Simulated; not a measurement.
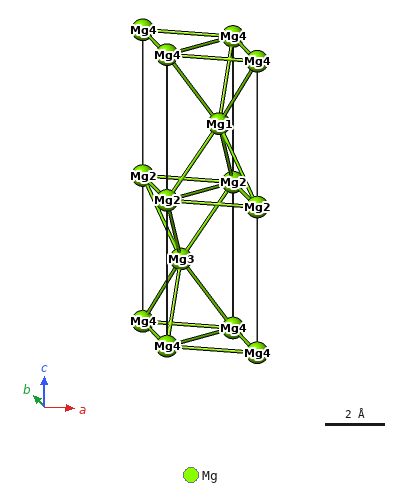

Figure 1. The input geometry of run 1 (ball-and-stick view of the cell of the calculation, seen slightly off an axis; atoms are numbered from 1 in the order of the input). Near neighbours in the crystal (not all of them lie inside the picture): Mg has 12 Mg at 3.17 to 3.18 Å.

# Two runs on Mg

System: Mg (4 atoms in the cell).
Method of run 1: Kohn-Sham DFT of a periodic cell, PBEsol with D3(BJ), built-in PAW, no spin polarisation.

The structure derives from a Materials Project entry. Text and figures count atoms from 1; the logs count them from 0 in places.

**The input, run 1**
```yaml
crystal:
  lattice:
    - [3.1768261656, 0.0, 0.0]
    - [-1.5884130828, 2.7512121628, 0.0]
    - [0.0, 0.0, 10.31886201]
  atoms:
    - { symbol: Mg, position: [0.6666666667, 0.3333333333, 0.75] }
    - { symbol: Mg, position: [0.0, 0.0, 0.5] }
    - { symbol: Mg, position: [0.3333333333, 0.6666666667, 0.25] }
    - { symbol: Mg, position: [0.0, 0.0, 0.0] }
hamiltonian:
  xc: pbesol
  pseudopotentials: { kind: paw }
  dispersion: d3bj
kpoints:
  mp_grid: { grid: [10, 10, 3] }
scf:
  occupations: { method: fermi_dirac, width: 0.05 }
output:
  forces: true
  stress: true
  eigenvalues: true
relax:
  f_tol: 0.01
  max_steps: 40
  cell: { stress_tol: 0.05 }
```

Command:
```bash
dft run input.yaml --threads 2 --pin off --max-ram 5632MiB --backend cpu --events-out ev --progress --plain --runs-dir out
```

Hardware: 2 threads of Arm Neoverse V1, 24 GiB of memory available, shared host.

**Output, shortened to warnings, some set-up lines, iterations and results (run 1)**
```
Basis set: ecut = 420 eV, 1775 PW (Γ), exchange–correlation on 48×48×144 points (8 copies of the dense FFT grid, shifted against one another)
Symmetry: 24 space group operations
k-points: 28 of 300
Initial density: superposition of atomic densities (neutral atoms: chi_scale 0, normalization atom), corrected by the library's trained network
[...]
SCF iter   1: F=—  HF=-7649.252561 eV  |F-HF|=—  |Δ(HF+E_count)|=         —  Δρ=2.08e-3  dr2=1.59e-3  ethr=1.77e-3  ⟨swp⟩=6.0  Hψ=2961  notcnv=0
SCF iter   2: F=—  HF=-7649.250874 eV  |F-HF|=—  |Δ(HF+E_count)|=   1.69e-3  Δρ=8.32e-4  dr2=3.29e-4  ethr=3.98e-6  ⟨swp⟩=2.3  Hψ=1444  notcnv=0
SCF iter   3: F=—  HF=-7649.250762 eV  |F-HF|=—  |Δ(HF+E_count)|=   1.12e-4  Δρ=2.09e-4  dr2=3.88e-5  ethr=8.23e-7  ⟨swp⟩=2.0  Hψ=1232  notcnv=0
SCF iter   4: F=—  HF=-7649.250766 eV  |F-HF|=—  |Δ(HF+E_count)|=   3.93e-6  Δρ=2.95e-5  dr2=9.79e-7  ethr=9.69e-8  ⟨swp⟩=2.0  Hψ=768  notcnv=0
SCF iter   5: F=-7649.250766 eV  HF=-7649.250766 eV  |F-HF|=7.25e-8  |Δ(HF+E_count)|=   1.86e-7  Δρ=1.07e-5  dr2=9.01e-8  ethr=2.45e-9  ⟨swp⟩=2.0  Hψ=1179  notcnv=0
[... 17 lines ...]
SCF iter   2: F=—  HF=-7649.278512 eV  |F-HF|=—  |Δ(HF+E_count)|=   1.18e-5  Δρ=5.79e-6  dr2=5.93e-9  ethr=5.19e-11  ⟨swp⟩=2.0  Hψ=1251  notcnv=0
SCF iter   3: F=—  HF=-7649.278512 eV  |F-HF|=—  |Δ(HF+E_count)|=   6.06e-9  Δρ=7.41e-7  dr2=4.84e-10  ethr=1.48e-11  ⟨swp⟩=2.3  Hψ=1239  notcnv=0
SCF iter   4: F=-7649.278512 eV  HF=-7649.278512 eV  |F-HF|=0.00e0  |Δ(HF+E_count)|=  8.00e-11  Δρ=1.79e-7  dr2=2.29e-11  ethr=1.00e-12  ⟨swp⟩=3.1  Hψ=2742  notcnv=0
SCF 4 converged in 4 iterations: F = -7649.278512 eV  dr2 = 2.29e-11
relax step   4: F+E_penalty+E_count = -7649.27851158 eV  Δ(F+E_penalty+E_count) = +7.305e-5 eV  max|allowed force component| = 3.123e-17 eV/Å  Δτ_max = 0.0000 Å  P = +0.031 …
basis re-selected at this cell: Δ(F+E_penalty+E_count) = +7.305e-5 eV, ΔP = +0.001 GPa vs the last step (what re-selecting the basis moved, of the pressure what is left beyond the Pulay correction that the steps carried, after the strain that the cell walked since its last selection, with what the …
SCF converged after 4 iterations
Free energy (F): -7649.278512 eV
Harris-Foulkes:  -7649.278512 eV  (|F-HF|=0.00e0)
Internal energy: -7649.261351 eV  (E = F + TS)
E sigma→0 (E₀):  -7649.269931 eV
Entropy (-TS):   -0.017161 eV (-4.290 meV/atom)
Fermi energy:    6.291154 eV
--- Per-component energies (eV) ---
  E_band       = -1399.975835
  E_kinetic    = 301.286690
  E_local      = -6375.454657  (includes V_loc(G=0)·N_el)
  E_nonlocal   = 385.643160
  E_hartree    = 2271.133020
  E_xc         = -113.572166
  E_vxc        = -147.278412  (∫ρ·V_xc dr)
  E_paw        = -1124.585323  (= ΣΔE_a)
  E_vpaw       = -106.438645  (= ΣTr[D̂ρ^β])
  E_aug_tail   = -0.000008  (compensation charges beyond the density's cutoff)
  E_ewald      = -2992.825700
  E_disp       = -1.121816  (pairwise vdW)
  E_core_change = 0.235449  (= ΣΔE_core)
  E_smearing   = -0.017161  (= −TS)
  E_closure    = -0.000000  (closes the sum)
  Σ components = -7649.278512   (vs F -7649.278512, Δ=0.00e0)
--- Forces (eV/Å), atoms counted from 1 ---
  atom   1  Mg     0.00000000    -0.00000000     0.00000000
  atom   2  Mg    -0.00000000     0.00000000     0.00000000
  atom   3  Mg     0.00000000     0.00000000    -0.00000000
  atom   4  Mg    -0.00000000    -0.00000000    -0.00000000
  max |Σ_I F_I| component: 5.09e-17 eV/Å
--- Stress (GPa, compression-positive) ---
        0.047236       0.000000       0.000000
        0.000000       0.047236       0.000000
        0.000000       0.000000      -0.002073
  P = ⅓ Tr σ = 0.0308 GPa (0.308 kbar)
--- Relaxed structure (3 steps of the walk, 3 accepted, 1 SCFs on fresh bases) ---
  F+E_penalty+E_count = -7649.27851158 eV   max|allowed force component| = 3.123e-17 eV/Å   (the final SCF, on the basis selected at the relaxed cell)
  cell:  # Å, volume = 85.8696 Å³
    - [3.109435008281434, 0.0, 0.0]
    - [-1.554717504140717, 2.6928497085883984, 0.0]
    - [0.0, 0.0, 10.255242340549234]
  atoms:
    - { symbol: Mg, position: [0.6666666666666667, 0.3333333333333333, 0.7500000000000001] }
[...]
```

For run 2 the input was changed thus:
```diff
-  dispersion: d3bj
+  write_density: true
+  write_potential: true
+  elf: true
+  volumetric_format: npy
```

How does run 2 compare with run 1?

The total energies belong to different models, so their difference says nothing on which is more stable or more accurate. The volume per atom goes from 21.47 to 22.66 Å³. The SCF takes 21 iterations over all geometry steps against 19.

**Output, shortened to warnings, some set-up lines, iterations and results (run 2)**
```
Basis set: ecut = 420 eV, 1775 PW (Γ), exchange–correlation on 48×48×144 points (8 copies of the dense FFT grid, shifted against one another)
Symmetry: 24 space group operations
k-points: 28 of 300
Initial density: superposition of atomic densities (neutral atoms: chi_scale 0, normalization atom), corrected by the library's trained network
[...]
SCF iter   1: F=—  HF=-7648.186843 eV  |F-HF|=—  |Δ(HF+E_count)|=         —  Δρ=2.08e-3  dr2=1.59e-3  ethr=1.77e-3  ⟨swp⟩=6.0  Hψ=2961  notcnv=0
SCF iter   2: F=—  HF=-7648.185156 eV  |F-HF|=—  |Δ(HF+E_count)|=   1.69e-3  Δρ=8.32e-4  dr2=3.29e-4  ethr=3.98e-6  ⟨swp⟩=2.3  Hψ=1444  notcnv=0
SCF iter   3: F=—  HF=-7648.185044 eV  |F-HF|=—  |Δ(HF+E_count)|=   1.12e-4  Δρ=2.09e-4  dr2=3.88e-5  ethr=8.23e-7  ⟨swp⟩=2.0  Hψ=1232  notcnv=0
SCF iter   4: F=—  HF=-7648.185048 eV  |F-HF|=—  |Δ(HF+E_count)|=   3.93e-6  Δρ=2.95e-5  dr2=9.79e-7  ethr=9.69e-8  ⟨swp⟩=2.0  Hψ=768  notcnv=0
SCF iter   5: F=-7648.185047 eV  HF=-7648.185048 eV  |F-HF|=7.25e-8  |Δ(HF+E_count)|=   1.86e-7  Δρ=1.07e-5  dr2=9.01e-8  ethr=2.45e-9  ⟨swp⟩=2.0  Hψ=1179  notcnv=0
[... 21 lines ...]
SCF iter   3: F=—  HF=-7648.188403 eV  |F-HF|=—  |Δ(HF+E_count)|=   1.10e-6  Δρ=5.85e-7  dr2=3.22e-10  ethr=2.60e-11  ⟨swp⟩=2.0  Hψ=779  notcnv=0
SCF iter   4: F=—  HF=-7648.188403 eV  |F-HF|=—  |Δ(HF+E_count)|=  2.85e-10  Δρ=3.87e-7  dr2=5.95e-11  ethr=1.00e-12  ⟨swp⟩=6.0  Hψ=2786  notcnv=0
SCF iter   5: F=-7648.188403 eV  HF=-7648.188403 eV  |F-HF|=1.82e-12  |Δ(HF+E_count)|=  3.68e-10  Δρ=5.66e-8  dr2=2.35e-12  ethr=1.00e-12  ⟨swp⟩=5.0  Hψ=2618  notcnv=0
SCF 5 converged in 5 iterations: F = -7648.188403 eV  dr2 = 2.35e-12
relax step   5: F+E_penalty+E_count = -7648.18840280 eV  Δ(F+E_penalty+E_count) = -6.971e-6 eV  max|allowed force component| = 6.823e-17 eV/Å  Δτ_max = 0.0000 Å  P = +0.012 …
basis re-selected at this cell: Δ(F+E_penalty+E_count) = -6.971e-6 eV, ΔP = +0.000 GPa vs the last step (what re-selecting the basis moved, of the pressure what is left beyond the Pulay correction that the steps carried, after the strain that the cell walked since its last selection, with what the …
SCF converged after 5 iterations
Free energy (F): -7648.188403 eV
Harris-Foulkes:  -7648.188403 eV  (|F-HF|=1.82e-12)
Internal energy: -7648.172119 eV  (E = F + TS)
E sigma→0 (E₀):  -7648.180261 eV
Entropy (-TS):   -0.016284 eV (-4.071 meV/atom)
Fermi energy:    5.835463 eV
--- Per-component energies (eV) ---
  E_band       = -1420.039862
  E_kinetic    = 299.759815
  E_local      = -6461.462431  (includes V_loc(G=0)·N_el)
  E_nonlocal   = 385.647704
  E_hartree    = 2304.879717
  E_xc         = -112.625638
  E_vxc        = -146.021455  (∫ρ·V_xc dr)
  E_paw        = -1125.185513  (= ΣΔE_a)
  E_vpaw       = -107.722894  (= ΣTr[D̂ρ^β])
  E_aug_tail   = -0.000010  (compensation charges beyond the density's cutoff)
  E_ewald      = -2939.421213
  E_core_change = 0.235449  (= ΣΔE_core)
  E_smearing   = -0.016284  (= −TS)
  E_closure    = 0.000000  (closes the sum)
  Σ components = -7648.188403   (vs F -7648.188403, Δ=0.00e0)
--- Forces (eV/Å), atoms counted from 1 ---
  atom   1  Mg     0.00000000     0.00000000     0.00000000
  atom   2  Mg     0.00000000    -0.00000000     0.00000000
  atom   3  Mg     0.00000000    -0.00000000    -0.00000000
  atom   4  Mg     0.00000000     0.00000000    -0.00000000
  max |Σ_I F_I| component: 4.63e-18 eV/Å
--- Stress (GPa, compression-positive) ---
        0.020573       0.000000       0.000000
        0.000000       0.020573       0.000000
        0.000000       0.000000      -0.005289
  P = ⅓ Tr σ = 0.0120 GPa (0.120 kbar)
--- Relaxed structure (4 steps of the walk, 4 accepted, 1 SCFs on fresh bases) ---
  F+E_penalty+E_count = -7648.18840280 eV   max|allowed force component| = 6.823e-17 eV/Å   (the final SCF, on the basis selected at the relaxed cell)
  cell:  # Å, volume = 90.6350 Å³
    - [3.165212590875049, 0.0, 0.0]
    - [-1.5826062954375244, 2.7411545120761533, 0.0]
    - [0.0, 0.0, 10.446230668244231]
  atoms:
    - { symbol: Mg, position: [0.6666666666666666, 0.33333333333333326, 0.75] }
[...]
```

**The two runs side by side**

| quantity | run 1 | run 2 |
| --- | --- | --- |
| outcome | converged | converged |
| free energy per atom (eV) | −1912.3196 | −1912.0471 |
| energy per atom, smearing taken to zero (eV) | −1912.3175 | −1912.0451 |
| gap on the mesh (eV) | 0.00 | 0.00 |
| pressure (GPa) | 0.03 | 0.01 |
| volume per atom (Å³) | 21.47 | 22.66 |
| largest force (eV/Å) | 0.000 | 0.000 |
| SCF iterations | 19 | 21 |
| irreducible k-points | 28 | 28 |
| wall time (shared host) | 5.8 s | 7.2 s |
